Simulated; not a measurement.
**BaSrO2: densities and their changes**

Space group P4/mmm. The cell comes from a database of computed structures, not from a measurement.

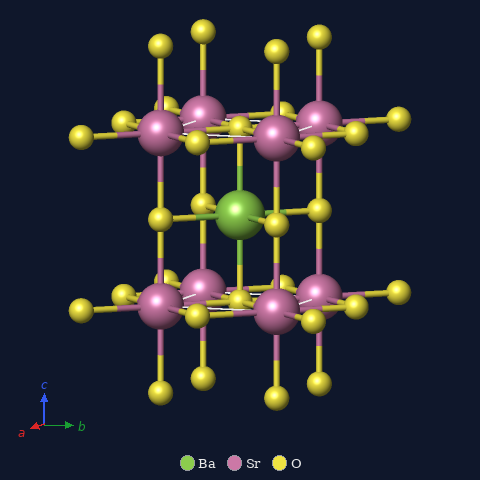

The conventional cell.

The calculation's input:

```
crystal:
  lattice:
    - [3.841857, 0.0, 0.0]
    - [0.0, 3.841857, 0.0]
    - [0.0, 0.0, 5.427798]
  atoms:
    - { symbol: Ba, position: [0.5, 0.5, 0.5] }
    - { symbol: Sr, position: [0.0, 0.0, 0.0] }
    - { symbol: O, position: [0.5, 0.5, 0.0] }
    - { symbol: O, position: [0.0, 0.0, 0.5] }
basis:
  ecutwfc: 420
  fft_grid_basis: typed
kpoints:
  mp_grid: { grid: [8, 8, 6] }
hamiltonian:
  xc: pbe
scf:
  occupations: { method: gaussian, width: 0.05 }
output:
  forces: true
  stress: true
  eigenvalues: true
  bader: true
  write_density: true
  volumetric_format: npy
  elf: true
```

Command:

```sh
dft run input.yaml --threads 1 --pin off --max-ram 2560MiB --backend cpu --events-out ev --progress --plain --runs-dir out
```

The picture shows the conventional cell (a = 3.84 Å, b = 3.84 Å, c = 5.43 Å, α = 90.00°, β = 90.00°, γ = 90.00°).

Method: DFT PBE, scalar-relativistic, plane waves, PAW.

Core electrons are frozen (PAW), so the maps are meaningful between the atoms, not at the nuclei.

## 1. Bonding charge

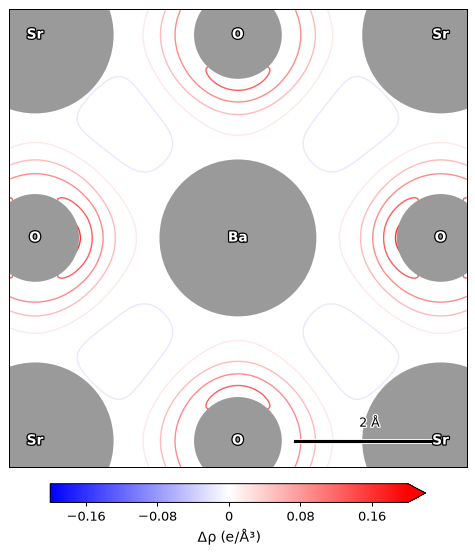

Bonding charge density, ρ(crystal) − Σ ρ(neutral atoms): a map on the (11̄0) plane of the conventional cell, with grey discs over the atomic cores. Cores are masked to 1.0 Å (Ba), 1.0 Å (Sr) and 0.6 Å (O).

Q: What does the deformation density say about the bonding?

A: Ba–O (2.71 Å): Δρ is +0.018 e/Å³ at the midpoint, so little or no bond charge builds up halfway.
- O–Sr (2.71 Å): Δρ is +0.009 e/Å³ at the midpoint, so little or no bond charge builds up halfway.
- Over the whole cell, outside the masked cores, the largest gain lies at the edge of the masked core of O, and the largest loss, 0.04 e/Å³, lies 2.3 Å from a strontium nucleus and 2.3 Å from an oxygen one.
- The rearranged charge, half the integral of |Δρ|, is about 0.30 e an atom.
- Bader charges: Ba +1.42, Sr +1.51 and O −1.47 e.

## 2. States by energy

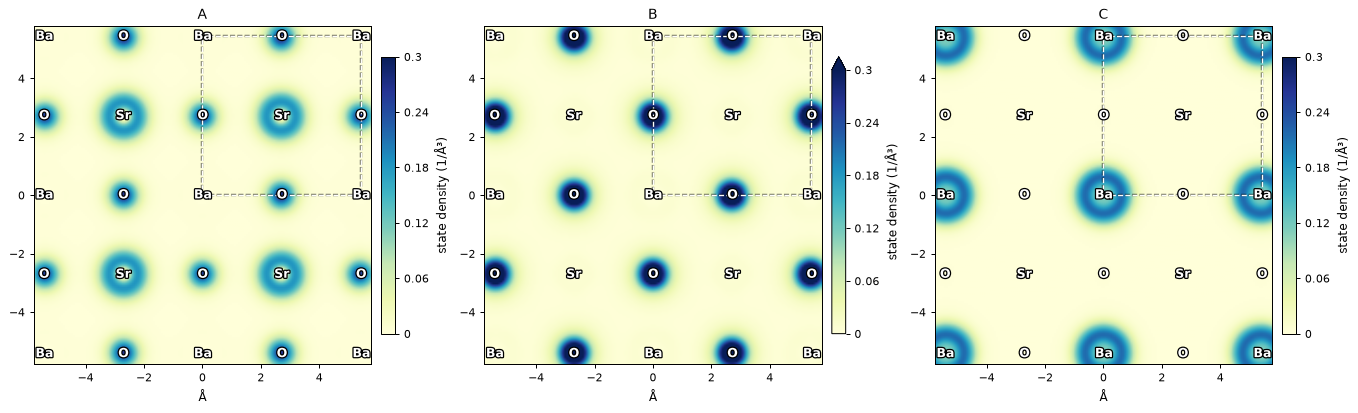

BaSrO2: densities of the states in three energy windows, on the (11̄0) plane of the conventional cell.

Q: Match the panels to the energy ranges (zero at the valence-band maximum): −25.41 to −25.13 eV, −16.8 to −14.4 eV and −2.6 to 0.0 eV.

A: Panel A: −16.8 to −14.4 eV, a separate group of bands (semicore or deep states), mainly Sr 4p (60 %) and O 2s (35 %).
Panel B: −2.6 to 0.0 eV, the whole upper valence band, mainly O 2p (95 %).
Panel C: −25.41 to −25.13 eV, a separate group of bands (semicore or deep states), mainly Ba 5s (95 %).
The characters are Löwdin shares on a minimal set of atomic orbitals.

## 3. Change of volume

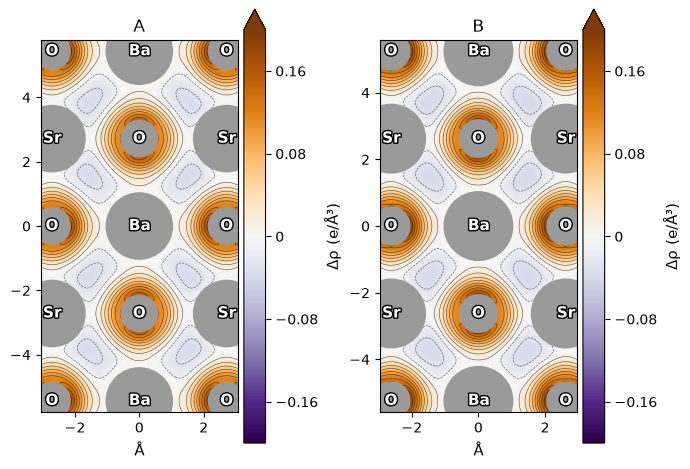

BaSrO2: deformation density on the (110) plane of the conventional cell at two volumes, with the same fractional coordinates and one colour scale. Grey discs cover the cores. Panel B has 90 % of the volume of panel A.

Q: How do bonds, bonding charge and pressure respond to this change of volume?

A: From A to B, Ba–O goes from 2.71 to 2.62 Å, and Δρ at its midpoint stays at +0.018 e/Å³.
From A to B, O–Sr goes from 2.71 to 2.62 Å, and Δρ at its midpoint from +0.009 to +0.011 e/Å³.
The pressure is −1.1 GPa in A and 8.3 GPa in B.
Bader charges in A: Ba +1.42, Sr +1.51 and O −1.47 e; in B: Ba +1.40, Sr +1.50 and O −1.45 e.
The rearranged charge is 0.30 e an atom in A and 0.29 e in B.

## 4. Holes and electrons

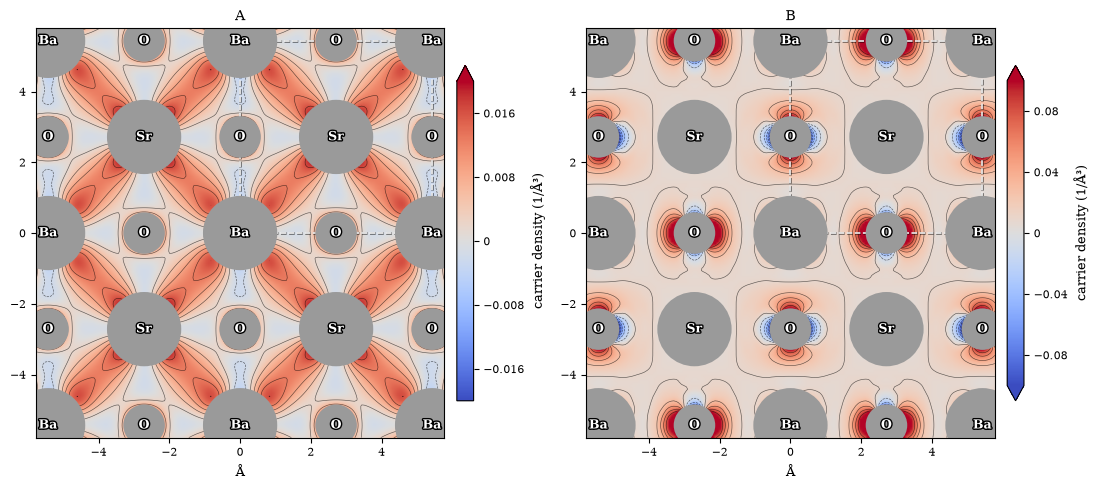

BaSrO2, doped once with holes and once with electrons (0.2 e in the calculation's cell of 4 atoms, uniform background, atoms fixed). Each panel shows the carrier's density (positive where it sits) on the (11̄0) plane of the conventional cell; grey discs cover the cores. Cores are masked to 1.0 Å (Ba), 1.0 Å (Sr) and 0.6 Å (O).

Q: Tell the hole from the electron.

A: A is the electron: outside the cores it is densest 1.2 Å from a barium nucleus; it divides as Ba about 40 %, O about 30 % and Sr about 30 %. B is the hole: outside the cores it is densest at the edge of the masked core of O; it divides as O about 60 %, Ba about 25 % and Sr about 15 %. Shares are sums over atomic cells sized by the Bader volumes, which fill 30 % (Ba), 25 % (Sr) and 45 % (O) of the cell, so only an excess over these marks a preference; they are shares of the net change, screening included, and the band-edge orbitals themselves can be more concentrated.

## 5. Putting it together

Charge passes from Sr (Pauling electronegativity 0.95, the largest loss an atom) to O (3.44, the largest gain), the direction that the scale predicts; the Bader charges fall short of whole formal charges, as they usually do. The hole favours O (60 % of it on 45 % of the volume), in line with the top of the valence band, which is mainly O 2p. A carrier enters the states at the band edge, and screening then spreads part of it over the cell. The two pressures give a mean stiffness −ΔP/Δln V of about 89 GPa over this range, with the atoms held at their fractional positions.

Time and hardware: 5 timed runs behind this (inputs of 4 atoms) took 7.3 to 20 s of wall time each (median 19 s), on one thread of Arm Neoverse V1. The hosts were shared, and the program was a development build.
